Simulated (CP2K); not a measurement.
# A series of single points on BN

System: BN (P6₃/mmc, 4 atoms in the cell).
Method: Kohn-Sham DFT of a periodic cell, PBEsol, GTH-PBE with UZH-TZVP basis, no spin polarisation (CP2K 2026.2).

The 6 runs differ only in the geometry, by an even scaling of the cell at fixed fractional positions. The structure derives from an entry of the Crystallography Open Database.

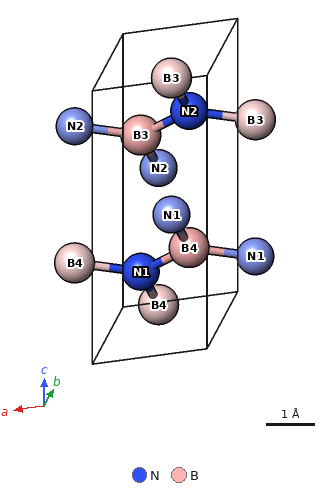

Figure 1. The structure of run 4 (ball-and-stick view of the cell of the calculation, seen at an oblique angle; neighbours outside the cell are drawn fainter; atoms are numbered from 1 in the order of the input).

## Input of run 4
```
&GLOBAL
  PROJECT bn_eos
  RUN_TYPE ENERGY_FORCE
  PRINT_LEVEL LOW
&END GLOBAL
&FORCE_EVAL
  METHOD QS
  STRESS_TENSOR ANALYTICAL
  &DFT
    BASIS_SET_FILE_NAME BASIS_MOLOPT_UZH
    POTENTIAL_FILE_NAME POTENTIAL_UZH
    WFN_RESTART_FILE_NAME previous-RESTART.kp
    &MGRID
      CUTOFF 450
      REL_CUTOFF 60
      NGRIDS 5
    &END MGRID
    &QS
      METHOD GPW
      EPS_DEFAULT 1.0E-10
    &END QS
    &KPOINTS
      SCHEME MONKHORST-PACK 12 12 4
      GAMMA_CENTERED T
      SYMMETRY T
      SYMMETRY_BACKEND SPGLIB
    &END KPOINTS
    &SCF
      SCF_GUESS RESTART
      EPS_SCF 1.0E-6
      MAX_SCF 100
      ADDED_MOS 14
      CHOLESKY OFF
      EPS_EIGVAL 1.0E-7
      &DIAGONALIZATION ON
        ALGORITHM STANDARD
      &END DIAGONALIZATION
      &MIXING ON
        METHOD BROYDEN_MIXING
        ALPHA 0.4
        BETA 1.5
        NBUFFER 8
      &END MIXING
      &SMEAR ON
        METHOD FERMI_DIRAC
        ELECTRONIC_TEMPERATURE 580.23
      &END SMEAR
    &END SCF
    &XC
      &XC_FUNCTIONAL
        &GGA_X_PBE_SOL
        &END GGA_X_PBE_SOL
        &GGA_C_PBE_SOL
        &END GGA_C_PBE_SOL
      &END XC_FUNCTIONAL
    &END XC
    &PRINT
      &KPOINTS ON
      &END KPOINTS
      &MULLIKEN ON
      &END MULLIKEN
      &MO ON
        ENERGIES T
        OCCUPATION_NUMBERS T
        &EACH
          QS_SCF 0
        &END EACH
        ADD_LAST NUMERIC
      &END MO
    &END PRINT
  &END DFT
  &SUBSYS
    &CELL
      A 2.5147851179 0.0000000000 0.0000000000
      B -1.2573925590 2.1778677972 0.0000000000
      C 0.0000000000 0.0000000000 6.6796463138
      PERIODIC XYZ
    &END CELL
    &COORD
      SCALED
      N   0.6666666667 0.3333333333 0.2500000000
      N   0.3333333333 0.6666666667 0.7500000000
      B   0.6666666667 0.3333333333 0.7500000000
      B   0.3333333333 0.6666666667 0.2500000000
    &END COORD
    &KIND N
      BASIS_SET TZVP-MOLOPT-PBE-GTH-q5
      POTENTIAL GTH-PBE-q5
    &END KIND
    &KIND B
      BASIS_SET TZVP-MOLOPT-PBE-GTH-q3
      POTENTIAL GTH-PBE-q3
    &END KIND
    &PRINT
      &ATOMIC_COORDINATES ON
      &END ATOMIC_COORDINATES
      &CELL ON
      &END CELL
    &END PRINT
  &END SUBSYS
  &PRINT
    &FORCES ON
    &END FORCES
    &STRESS_TENSOR ON
    &END STRESS_TENSOR
  &END PRINT
&END FORCE_EVAL
```

Command:
```bash
OMP_NUM_THREADS=1 mpirun -n 4 cp2k.psmp -i bn_eos.inp -o bn_eos.out
```

Lattice vectors (Å) and fractional positions of run 4:
```
   2.514785    0.000000    0.000000
  -1.257393    2.177868    0.000000
   0.000000    0.000000    6.679646
N   0.666667  0.333333  0.250000
N   0.333333  0.666667  0.750000
B   0.666667  0.333333  0.750000
B   0.333333  0.666667  0.250000
```

Run 3 differs from it as follows:
```diff
-      A 2.5147851179 0.0000000000 0.0000000000
-      B -1.2573925590 2.1778677972 0.0000000000
-      C 0.0000000000 0.0000000000 6.6796463138
+      A 2.4814727834 0.0000000000 0.0000000000
+      B -1.2407363917 2.1490184693 0.0000000000
+      C 0.0000000000 0.0000000000 6.5911637588
```

## Results, with one run withheld

| run | volume per atom (Å³) | free energy per atom, from the lowest run given (meV) | pressure (GPa) | gap on the mesh (eV) |
| --- | --- | --- | --- | --- |
| 1 | 8.429 | 44.01 | 21.52 | 4.22 |
| 2 | 8.608 | 23.51 | 15.21 | 4.21 |
| 3 | 8.787 | ? | ? | ? |
| 4 | 9.146 | 0.00 | −0.62 | 4.15 |
| 5 | 9.325 | 3.20 | −5.03 | 4.12 |
| 6 | 9.505 | 11.11 | −9.06 | 4.10 |

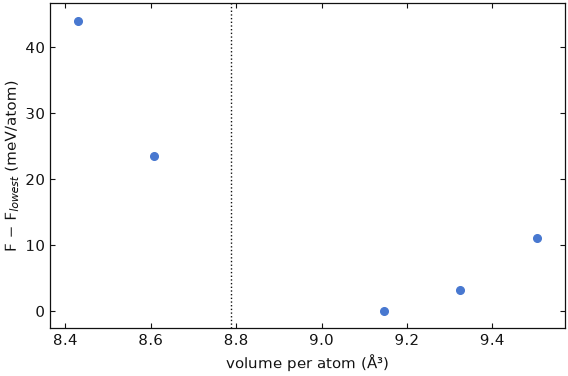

Figure 2. Free energy per atom of the runs given; the dotted line marks run 3.

What should run 3 give?

A cubic polynomial in V^(−2/3) (the Birch–Murnaghan form), fitted to the 5 runs given, misses them by at most 0.02 meV per atom. With x = V^(−2/3) − 0.23135 Å⁻², it reads F = 1.5333 + 1340.2 x + 2.8779e+05 x² − 3.5847e+05 x³ (meV per atom). At run 3 it gives 9.70 meV per atom, and the run itself gives 9.75. The slope of the fit gives a pressure −dF/dV of 9.52 GPa there, and the run prints 9.45 GPa. The two needn't agree exactly: the fit is approximate, and the printed stress is taken on a finite basis. The fit has its minimum at 9.123 Å³ per atom, where V d²F/dV² gives 238 GPa. Cell shape and fractional positions are held, so this is the stiffness under even scaling; the relaxed bulk modulus wasn't computed and can be far lower in a crystal of layers, chains or molecules like this one. The gap on the mesh goes, without turning, from 4.22 eV in run 1 to 4.10 eV in run 6; run 3 has 4.19 eV. These are gaps of this functional on this mesh, which can miss the band edges; they aren't the measured gap.

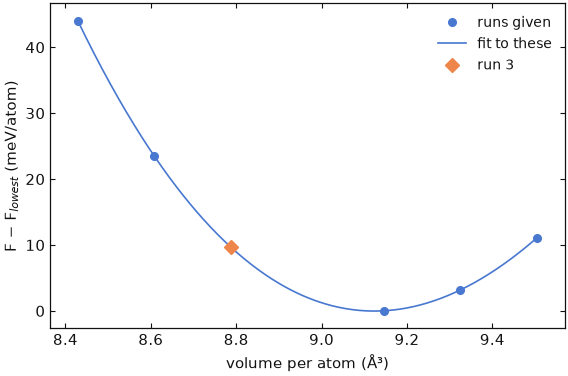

Figure 3. The fit and the withheld run.

## Some lines of the output (run 3)
```
[...]
 MO| Band gap:            0.175103 a.u.          4.764798 eV
 MO| Band gap:            0.170078 a.u.          4.628047 eV
 MO| Band gap:            0.195701 a.u.          5.325301 eV
 MO| Band gap:            0.177289 a.u.          4.824269 eV
 MO| Band gap:            0.175315 a.u.          4.770562 eV
 MO| Band gap:            0.190678 a.u.          5.188623 eV
 MO| Band gap:            0.189820 a.u.          5.165266 eV
 MO| Band gap:            0.180949 a.u.          4.923870 eV
 MO| Band gap:            0.218362 a.u.          5.941925 eV
 MO| Band gap:            0.225507 a.u.          6.136367 eV
 MO| Band gap:            0.213997 a.u.          5.823153 eV
 MO| Band gap:            0.258551 a.u.          7.035530 eV
 MO| Band gap:            0.270567 a.u.          7.362496 eV
 MO| Band gap:            0.259294 a.u.          7.055751 eV
```

Cost: 6 timed runs behind this (PBEsol single point; inputs of 4 atoms) took 18 to 20 s of wall time each (median 19 s), on 4 MPI ranks of Arm Neoverse V1. The hosts were shared with other jobs.
